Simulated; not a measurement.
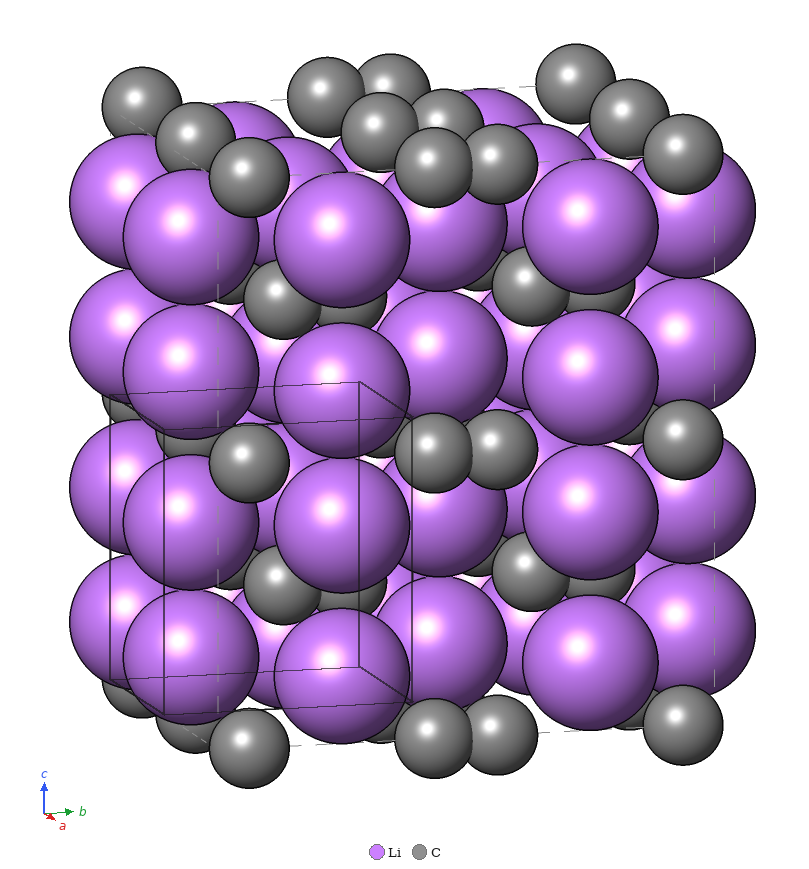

Crystal structure, space-filling style, seen slightly off an axis. The solid frame is a single conventional unit cell within a 2×2×2 block.

Summary of the structure:

- Its composition is LiC.
- Its lattice is body-centred orthorhombic, its space group Immm (No. 71).
- The cell comprises 4 formula units: 4 Li, 4 C.
- Every Li atom has six C as neighbours. Every C atom has six Li and one C as neighbours.

It goes back to a structure as deposited in the Crystallography Open Database. Earlier steps of the study may have refined or changed the cell and positions. An electronic-structure calculation with the program was run on it.

At this level of theory the cell isn't at rest (force components up to 2.7 eV/Å), so its distances can differ from those at equilibrium, the more so the softer the solid.

Time and hardware: the PBEsol single point behind this (16 atoms in its input) took 1.3 s of wall time on 4 threads (processor not recorded). The program was a development build.
